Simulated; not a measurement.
**Nudged elastic band, with input and output: BC32 (part 4 of 4)**

The same run, continued: BC32 (defect cell, 33 atoms in the cell); DFT PBE+D3(BJ), scalar-relativistic, plane waves, PAW, spin-polarised; cutoff 420 eV, 2×2×2 k-mesh, Gaussian smearing of 0.02 eV, collinear spins. The structure derives from a Materials Project entry. It belongs to a series of runs on one base structure; here: climbing-image band for the jump of B by 0.61 A.

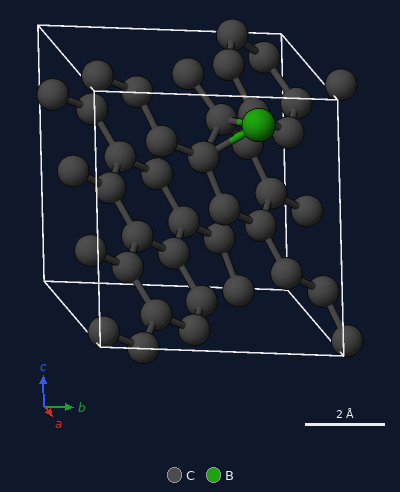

The starting structure (ball-and-stick view of the cell of the calculation, seen slightly off an axis). An atom can appear more than once, as a periodic image.

### Output, continued
```
  k-point 3 ↓: bands = ["-12.3956", "-11.8169", "-11.3889", "-11.1628", "-10.1694", "-9.8349", "-9.7691", "-9.5849", "-9.1864", "-9.0150", "-7.9632", "-7.8586", "-7.6938", "-7.5183", "-6.2983", "-6.0953", "-5.5564", "-5.2086", "-4.9750", "-4.8638", "-4.7922", "-4.6510", "-3.7744", "-3.5125", "-2.5864", "-2.5280", "-2.2197", "-1.8932", "-1.8342", "-1.7220", "-1.3667", "-0.5617", "-0.3175", "-0.2944", "-0.1569", "0.0506", "0.4446", "0.4928", "0.5343", "0.5840", "0.6886", "0.8780", "0.9994", "1.0443", "1.1629", "1.2934", "1.5289", "1.8264", "1.8785", "2.1715", "2.5009", "2.6584", "2.8789", "3.1820", "3.2090", "3.3689", "3.4090", "3.6419", "3.8904", "3.9919", "4.8182", "5.0746", "5.2779", "6.0493", "7.3619", "7.6761", "7.8667", "8.7298", "9.1107", "9.6833", "9.8362", "10.8952", "11.0730", "11.4074", "11.7383", "12.4224", "12.5512", "13.0052", "13.4683", "14.1739", "14.4201", "14.8272", "14.9351", "14.9410", "15.0787", "15.2310", "15.2864", "15.4650", "15.6868", "15.7516", "15.8682", "16.1559", "16.2264", "16.4341", "16.5204", "16.5770", "16.6692", "16.7149", "16.8410"]
this run last wrote the band of iteration 15 to [file]
--- NEB band (7 images, 15 band iterations, 618 SCF iterations, 150 more in tests of the images' electronic states and relaxations of end points) ---
  forward barrier  = 0.118137 eV
  backward barrier = 0.118137 eV
  lagrangian_above_aufbau_ev (what the smearing adds, to first order; not taken off the barriers): saddle image -0.000163 eV, end points -0.000077 and -0.000077 eV
  climbing image's point = of an order that was not read
  energies are F+E_penalty+E_count in eV, relative to image 0
  image     s (Å)  Δ vs image 0  max|band force component| (eV/Å)     M (μB)  M_abs (μB)
      0    0.0000      0.000000                                 —    +0.5000      0.5238
      1    0.2165      0.004431                          1.154e-2    -0.0000      0.0000
      2    0.4329      0.080244                          8.339e-3    +0.5000      0.6575
      3    0.6492      0.109586                          9.022e-3    +0.0000      0.0000
  *   4    0.8657      0.118137                          4.399e-2    +0.0000      0.0001
      5    1.1139      0.012421                          4.105e-3    +0.0000      0.0000
      6    1.3624      0.000000                                 —    +0.5000      0.5238
  climbing-image geometry (image 4):
  cell:  # Å, volume = 284.0526 Å³
    - [5.6709571555, 0.0, -3.4026574436]
    - [-2.867743478, -4.9298468454, -3.3594911955]
    - [-2.867743478, 4.9298468454, -3.3594911955]
  atoms:
    - { symbol: C, position: [0.4120571528120048, 0.03700393483403375, 0.5373958019272227] }
    - { symbol: C, position: [0.6736535455911773, 0.8000297580115321, 0.5500583715946868] }
    - { symbol: C, position: [0.9251559907218739, 0.5463996547394303, 0.5414978764438884] }
    - { symbol: C, position: [0.4100941317676156, 0.28563652893398306, 0.28527230828834566] }
    - { symbol: C, position: [0.16098701012936292, 0.2839316239524177, 0.5336106202548603] }
    - { symbol: C, position: [0.6648778742164594, 0.041928370587552166, 0.2919862354710281] }
    - { symbol: C, position: [0.9088938272779067, 0.788776667531758, 0.2887733835607014] }
    - { symbol: C, position: [0.42040416903633854, 0.5423179083827514, 0.04322957976588726] }
    - { symbol: C, position: [0.1488683828278518, 0.5207054675332232, 0.2709555077581953] }
    - { symbol: C, position: [0.6685898642019081, 0.29551088757981425, 0.04533777622558183] }
    - { symbol: C, position: [0.9100821377255495, 0.03800145919918807, 0.038570615121329754] }
    - { symbol: C, position: [0.42542375613521616, 0.7976567549650087, 0.7960733634052027] }
    - { symbol: C, position: [0.16698257035245612, 0.78604667021596, 0.03287148561064612] }
    - { symbol: C, position: [0.711274801223208, 0.5907799880497455, 0.8416408082899035] }
    - { symbol: C, position: [0.9222170332808797, 0.28833495395291575, 0.794189962967384] }
    - { symbol: C, position: [0.1551368442008423, 0.027562157403030696, 0.776956041098125] }
    - { symbol: C, position: [0.5822834923585031, 0.958694275331843, 0.45920223986003683] }
    - { symbol: C, position: [0.8378543122028259, 0.7124234753819355, 0.4610019887056232] }
    - { symbol: C, position: [0.07478245655479698, 0.4490086633582856, 0.44647855782200874] }
    - { symbol: C, position: [0.5797535619565529, 0.2071540137061038, 0.2066104643346468] }
    - { symbol: C, position: [0.32545852077662696, 0.20140607360099627, 0.4512978691477695] }
    - { symbol: C, position: [0.8299868108071866, 0.9588020618341534, 0.20928766760040474] }
    - { symbol: C, position: [0.053914730184557835, 0.6827031496354303, 0.18003109983600524] }
    - { symbol: C, position: [0.5950105091390923, 0.4694774419880562, 0.9745363543682503] }
    - { symbol: C, position: [0.32221086912900765, 0.4476364528281782, 0.19767740253927296] }
    - { symbol: C, position: [0.8341172069521613, 0.20717525759509614, 0.9585522033243337] }
    - { symbol: C, position: [0.06697308406063074, 0.9437192824791254, 0.943196809604011] }
    - { symbol: C, position: [0.5999902063482903, 0.7288658637323479, 0.7235409239862592] }
    - { symbol: C, position: [0.34347627591387947, 0.7133036858299482, 0.962778133667755] }
    - { symbol: C, position: [0.875800524781122, 0.4843559025393036, 0.7355218465289368] }
    - { symbol: C, position: [0.07628870464554816, 0.19808571622925478, 0.6997519055219592] }
    - { symbol: C, position: [0.32776092397350715, 0.9525353942081741, 0.7022059112652501] }
    - { symbol: B, position: [0.9428489116150576, 0.6561341228160866, 0.9277666078378188] }
```

### The last band as extended XYZ (Å, eV, eV/Å)
```
33
Lattice="5.6710 0.0000 -3.4027 -2.8677 -4.9298 -3.3595 -2.8677 4.9298 -3.3595" Properties=species:S:1:pos:R:3:forces:R:3 image=0 energy=-8185.50019
C     0.6853    2.4611   -3.3347   -0.0002  -0.0019  -0.0001
C    -0.0572   -1.2321   -6.7485    0.0001   0.0026  -0.0006
C     2.1172   -0.0260   -6.7540    0.0005   0.0008   0.0005
C     0.6901   -0.0024   -3.3980   -0.0017  -0.0013  -0.0006
C    -1.4361    1.2357   -3.3341   -0.0021  -0.0013   0.0006
C     2.8186    1.2289   -3.4040    0.0019  -0.0003   0.0012
C     2.0840   -2.4562   -6.7610    0.0019   0.0015   0.0004
C     0.7072   -2.4553   -3.4721    0.0017   0.0008  -0.0009
C    -1.4378   -1.2220   -3.3828   -0.0026   0.0002  -0.0020
C     2.8164   -1.2340   -3.5150   -0.0001   0.0019   0.0004
C     4.9307   -0.0023   -3.3277   -0.0007  -0.0050   0.0021
C    -2.1702    0.0042   -6.6872   -0.0024   0.0022   0.0000
C    -1.4150   -3.6331   -3.1724   -0.0012   0.0024  -0.0027
C    -0.0650    1.2198   -7.1762   -0.0021   0.0012  -0.0028
C     2.1148    2.4850   -6.7739    0.0021  -0.0037   0.0023
C    -1.4221    3.6828   -3.1569    0.0003  -0.0009  -0.0006
C    -0.7606   -2.4682   -6.7291   -0.0007  -0.0019   0.0013
C     1.3838   -1.2433   -6.7524   -0.0021  -0.0023   0.0002
C    -2.1437    0.0009   -3.3474    0.0017   0.0023  -0.0019
C     2.1070   -0.0022   -3.4281    0.0012  -0.0007   0.0000
C    -0.0236    1.2340   -3.3539    0.0022   0.0008  -0.0004
C     1.3733   -3.7097   -6.7540   -0.0022   0.0011  -0.0003
C    -2.1661   -2.4297   -3.3685    0.0006  -0.0004   0.0009
C    -0.7576    2.4909   -6.9544    0.0001  -0.0003  -0.0006
C    -0.0148   -1.2266   -3.4073    0.0019   0.0009   0.0005
C     1.3873    3.7017   -6.8056   -0.0012   0.0030  -0.0001
C    -5.0423   -0.0105   -6.2935    0.0005   0.0009  -0.0028
C    -0.7718   -0.0240   -6.8151    0.0046  -0.0023   0.0022
C    -2.8603    1.2428   -6.7204    0.0011  -0.0040   0.0029
C     1.4488    1.2251   -6.9518    0.0004   0.0015  -0.0010
C    -2.1387    2.4757   -3.2697   -0.0012  -0.0009  -0.0010
C    -2.8939   -1.2383   -6.6073   -0.0015   0.0015   0.0002
B     0.8403    0.9268   -8.4397   -0.0006   0.0016   0.0026
33
Lattice="5.6710 0.0000 -3.4027 -2.8677 -4.9298 -3.3595 -2.8677 4.9298 -3.3595" Properties=species:S:1:pos:R:3:forces:R:3 image=3 energy=-8185.39061
C     0.6887    2.4676   -3.3125   -0.0006  -0.0004  -0.0034
C    -0.0522   -1.2313   -6.7969   -0.0028  -0.0007  -0.0064
C     2.1267   -0.0262   -6.7908    0.0000   0.0010  -0.0044
C     0.6889   -0.0014   -3.3221   -0.0010   0.0001   0.0009
C    -1.4313    1.2333   -3.2875   -0.0013  -0.0001  -0.0015
C     2.8115    1.2330   -3.3860   -0.0008   0.0005   0.0000
C     2.0688   -2.4672   -6.7092   -0.0021   0.0000   0.0000
C     0.7085   -2.4573   -3.4324    0.0001   0.0011   0.0051
C    -1.4263   -1.2314   -3.1923    0.0001   0.0007   0.0035
C     2.8158   -1.2321   -3.4545   -0.0025   0.0008   0.0069
C     4.9345    0.0025   -3.3511   -0.0004   0.0001  -0.0012
C    -2.1601   -0.0058   -6.7766    0.0016  -0.0025  -0.0045
C    -1.3982   -3.6943   -3.3440    0.0009  -0.0018   0.0066
C    -0.0744    1.2316   -7.2389    0.0091   0.0024   0.0000
C     2.1270    2.4913   -6.7980   -0.0015  -0.0012   0.0026
C    -1.4263    3.6975   -3.1735    0.0004  -0.0031  -0.0108
C    -0.7661   -2.4614   -6.7287    0.0017  -0.0008  -0.0022
C     1.3876   -1.2391   -6.7687    0.0014  -0.0015  -0.0036
C    -2.1426   -0.0104   -3.2651    0.0008  -0.0018   0.0005
C     2.1021   -0.0022   -3.3793    0.0006  -0.0014   0.0029
C    -0.0260    1.2332   -3.2918    0.0008  -0.0012  -0.0012
C     1.3552   -3.6974   -6.7481    0.0032  -0.0017  -0.0003
C    -2.1638   -2.4744   -3.1433    0.0001  -0.0029   0.0118
C    -0.7637    2.4910   -6.9094   -0.0021  -0.0006   0.0057
C    -0.0210   -1.2317   -3.2927    0.0004  -0.0019   0.0051
C     1.3873    3.7053   -6.7810    0.0018  -0.0001   0.0038
C    -5.0330    0.0133   -6.4744    0.0008   0.0005  -0.0096
C    -0.7644   -0.0246   -6.8947   -0.0013  -0.0016  -0.0050
C    -2.8583    1.2333   -6.8153   -0.0034  -0.0011   0.0034
C     1.4703    1.2316   -7.0956   -0.0069   0.0011   0.0052
C    -2.1432    2.4771   -3.2602    0.0019   0.0002  -0.0033
C    -2.8895   -1.2317   -6.6335    0.0002  -0.0002  -0.0074
B     0.7957    1.2106   -8.5487    0.0010   0.0180   0.0010
33
Lattice="5.6710 0.0000 -3.4027 -2.8677 -4.9298 -3.3595 -2.8677 4.9298 -3.3595" Properties=species:S:1:pos:R:3:forces:R:3 image=6 energy=-8185.50019
C     0.6901    2.4673   -3.3980   -0.0017   0.0013  -0.0006
C    -0.0513   -1.2309   -6.8745   -0.0001  -0.0019   0.0004
C     2.1148   -0.0201   -6.7739    0.0021   0.0037   0.0023
C     0.6853    0.0038   -3.3347   -0.0002   0.0019  -0.0001
C    -1.4361    1.2292   -3.3341   -0.0021   0.0013   0.0006
C     2.8186    1.2360   -3.4040    0.0019   0.0003   0.0012
C     2.0630   -2.4627   -6.6872   -0.0007   0.0050   0.0021
C     0.6976   -2.4692   -3.3277   -0.0024  -0.0022   0.0000
C    -1.4221   -1.2179   -3.1569    0.0003   0.0009  -0.0006
C     2.8106   -1.2328   -3.3890    0.0001  -0.0026  -0.0006
C     4.9517   -0.0088   -3.4015    0.0019  -0.0015   0.0004
C    -2.1605   -0.0096   -6.8316    0.0017  -0.0008  -0.0009
C    -1.4150   -3.7616   -3.1724   -0.0012  -0.0024  -0.0027
C    -0.0650    1.2451   -7.1762   -0.0021  -0.0012  -0.0028
C     2.1172    2.4909   -6.7540    0.0005  -0.0008   0.0005
C    -1.4378    3.6869   -3.3828   -0.0026  -0.0002  -0.0020
C    -0.7607   -2.4627   -6.7876    0.0012   0.0007   0.0000
C     1.3873   -1.2368   -6.8056   -0.0012  -0.0030  -0.0001
C    -2.1387   -0.0108   -3.2697   -0.0012   0.0009  -0.0010
C     2.1071    0.0033   -3.3696   -0.0007   0.0019   0.0013
C    -0.0236    1.2309   -3.3539    0.0022  -0.0008  -0.0004
C     1.3733   -3.6850   -6.7540   -0.0022  -0.0011  -0.0003
C    -2.1746   -2.4544   -2.9340    0.0005  -0.0009  -0.0028
C    -0.7718    2.4889   -6.8151    0.0046   0.0023   0.0022
C    -0.0262   -1.2266   -3.2478   -0.0015  -0.0015   0.0002
C     1.3838    3.7082   -6.7524   -0.0021   0.0023   0.0002
C    -5.0338   -0.0352   -6.7280    0.0006   0.0004   0.0009
C    -0.7576   -0.0260   -6.9544    0.0001   0.0003  -0.0006
C    -2.8603    1.2221   -6.7204    0.0011   0.0040   0.0029
C     1.4488    1.2399   -6.9518    0.0004  -0.0015  -0.0010
C    -2.1437    2.4640   -3.3474    0.0017  -0.0023  -0.0019
C    -2.8826   -1.2383   -6.7668    0.0019  -0.0009   0.0005
B     0.8403    1.5381   -8.4397   -0.0006  -0.0016   0.0026
```

This output came from the following input.

### The input
```yaml
crystal:
  lattice:
    - [5.6709571555, 0.0, -3.4026574436]
    - [-2.867743478, -4.9298468454, -3.3594911955]
    - [-2.867743478, 4.9298468454, -3.3594911955]
  atoms:
    - { symbol: C, position: [0.4118595504, 0.0381264161, 0.5373464805] }
    - { symbol: C, position: [0.6650850826, 0.7925359983, 0.5426102597], spin: 0.01 }
    - { symbol: C, position: [0.9191883976, 0.5423483803, 0.5370737018], spin: 0.02 }
    - { symbol: C, position: [0.4187186649, 0.2939245499, 0.2934339769] }
    - { symbol: C, position: [0.1644230825, 0.2876274816, 0.5382813892] }
    - { symbol: C, position: [0.6675255992, 0.0439338935, 0.2932203412], spin: 0.01 }
    - { symbol: C, position: [0.9160143625, 0.7914735913, 0.2932485956], spin: 0.02 }
    - { symbol: C, position: [0.4280952516, 0.5489959788, 0.05094219] }
    - { symbol: C, position: [0.169065644, 0.5417836125, 0.2939042906] }
    - { symbol: C, position: [0.6783120496, 0.3047893701, 0.0544759059] }
    - { symbol: C, position: [0.90621804, 0.0365657058, 0.0361072816], spin: 0.01 }
    - { symbol: C, position: [0.4125908403, 0.7858934167, 0.7867513787], spin: 0.01 }
    - { symbol: C, position: [0.1507828707, 0.7642765961, 0.0273084917], spin: 0.02 }
    - { symbol: C, position: [0.7067500502, 0.5864190829, 0.8338551223], spin: 0.01 }
    - { symbol: C, position: [0.9208917105, 0.2897772774, 0.7938470316], spin: 0.02 }
    - { symbol: C, position: [0.1484088149, 0.0211711098, 0.7682178448], spin: 0.02 }
    - { symbol: C, position: [0.5811295643, 0.9575367759, 0.4568747662], spin: 0.01 }
    - { symbol: C, position: [0.8335181099, 0.7089654101, 0.4567668194], spin: 0.02 }
    - { symbol: C, position: [0.0832244165, 0.4559647128, 0.4561441568] }
    - { symbol: C, position: [0.5869452554, 0.2131963314, 0.2127502002] }
    - { symbol: C, position: [0.3311073372, 0.2063337208, 0.4566430745] }
    - { symbol: C, position: [0.8324548309, 0.95989593, 0.2073897403], spin: 0.01 }
    - { symbol: C, position: [0.0827232831, 0.7058790971, 0.2130239593], spin: 0.02 }
    - { symbol: C, position: [0.6039031362, 0.4765642054, 0.9818391016], spin: 0.01 }
    - { symbol: C, position: [0.3374418459, 0.4606410044, 0.2118263014] }
    - { symbol: C, position: [0.8392093822, 0.2124520171, 0.9633370743], spin: 0.01 }
    - { symbol: C, position: [0.0384696989, 0.9182516117, 0.916120209], spin: 0.01 }
    - { symbol: C, position: [0.5883875624, 0.7187611321, 0.7138999599], spin: 0.01 }
    - { symbol: C, position: [0.3354208457, 0.7042998442, 0.9563930634], spin: 0.02 }
    - { symbol: C, position: [0.8609404216, 0.4743939853, 0.722890931], spin: 0.02 }
    - { symbol: C, position: [0.0760735554, 0.1970181661, 0.6991999269] }
    - { symbol: C, position: [0.3202374813, 0.9467921445, 0.695603789] }
    - { symbol: B, position: [0.9380934545, 0.6870232785, 0.8750221589], spin: 0.1 }
basis:
  ecutwfc: 420
  xc_grid: 2
kpoints:
  mp_grid: { grid: [2, 2, 2], shift: [0.5, 0.5, 0.5] }
hamiltonian:
  xc: pbe
  dispersion: d3bj
scf:
  occupations: { method: gaussian, width: 0.02 }
output:
  forces: true
magnetization:
  spin_polarized: true
neb:
  images: 5
  f_tol: 0.05
  max_iterations: 70
  order_check: false
  final_atoms:
    - { symbol: C, position: [0.4187186649, 0.0434339769, 0.5439245499] }
    - { symbol: C, position: [0.6783120496, 0.8044759059, 0.5547893701] }
    - { symbol: C, position: [0.9208917105, 0.5438470316, 0.5397772774] }
    - { symbol: C, position: [0.4118595504, 0.2873464805, 0.2881264161] }
    - { symbol: C, position: [0.1644230825, 0.2882813892, 0.5376274816] }
    - { symbol: C, position: [0.6675255992, 0.0432203412, 0.2939338935] }
    - { symbol: C, position: [0.90621804, 0.7861072816, 0.2865657058] }
    - { symbol: C, position: [0.4125908403, 0.5367513787, 0.0358934167] }
    - { symbol: C, position: [0.1484088149, 0.5182178448, 0.2711711098] }
    - { symbol: C, position: [0.6650850826, 0.2926102597, 0.0425359983] }
    - { symbol: C, position: [0.9160143625, 0.0432485956, 0.0414735913] }
    - { symbol: C, position: [0.4280952516, 0.80094219, 0.7989959788] }
    - { symbol: C, position: [0.1507828707, 0.7773084917, 0.0142765961] }
    - { symbol: C, position: [0.7067500502, 0.5838551223, 0.8364190829] }
    - { symbol: C, position: [0.9191883976, 0.2870737018, 0.7923483803] }
    - { symbol: C, position: [0.169065644, 0.0439042906, 0.7917836125] }
    - { symbol: C, position: [0.5869452554, 0.9627502002, 0.4631963314] }
    - { symbol: C, position: [0.8392093822, 0.7133370743, 0.4624520171] }
    - { symbol: C, position: [0.0760735554, 0.4491999269, 0.4470181661] }
    - { symbol: C, position: [0.5811295643, 0.2068747662, 0.2075367759] }
    - { symbol: C, position: [0.3311073372, 0.2066430745, 0.4563337208] }
    - { symbol: C, position: [0.8324548309, 0.9573897403, 0.20989593] }
    - { symbol: C, position: [0.0384696989, 0.666120209, 0.1682516117] }
    - { symbol: C, position: [0.5883875624, 0.4638999599, 0.9687611321] }
    - { symbol: C, position: [0.3202374813, 0.445603789, 0.1967921445] }
    - { symbol: C, position: [0.8335181099, 0.2067668194, 0.9589654101] }
    - { symbol: C, position: [0.0827232831, 0.9630239593, 0.9558790971] }
    - { symbol: C, position: [0.6039031362, 0.7318391016, 0.7265642054] }
    - { symbol: C, position: [0.3354208457, 0.7063930634, 0.9542998442] }
    - { symbol: C, position: [0.8609404216, 0.472890931, 0.7243939853] }
    - { symbol: C, position: [0.0832244165, 0.2061441568, 0.7059647128] }
    - { symbol: C, position: [0.3374418459, 0.9618263014, 0.7106410044] }
    - { symbol: B, position: [0.9380934545, 0.6250221589, 0.9370232785] }
```

Launched with:
```bash
dft run input.yaml --threads 4 --pin off --max-ram 10240MiB --backend cpu --events-out ev --progress --plain --runs-dir out
```

### Key numbers

```csv
quantity,value
outcome,converged
"barrier, forward",0.118 eV
"barrier, backward",0.118 eV
electrons treated,131
hardware,"4 threads of Intel Xeon @ 2.50GHz (Skylake/Cascade Lake), 189 GiB of memory available, shared host"
wall time,26 min (CPU time 69 min)
peak memory,2.2 GiB
```

### Notes

Warnings of the run: some starting moments were not kept. The order of the saddle point was not checked.
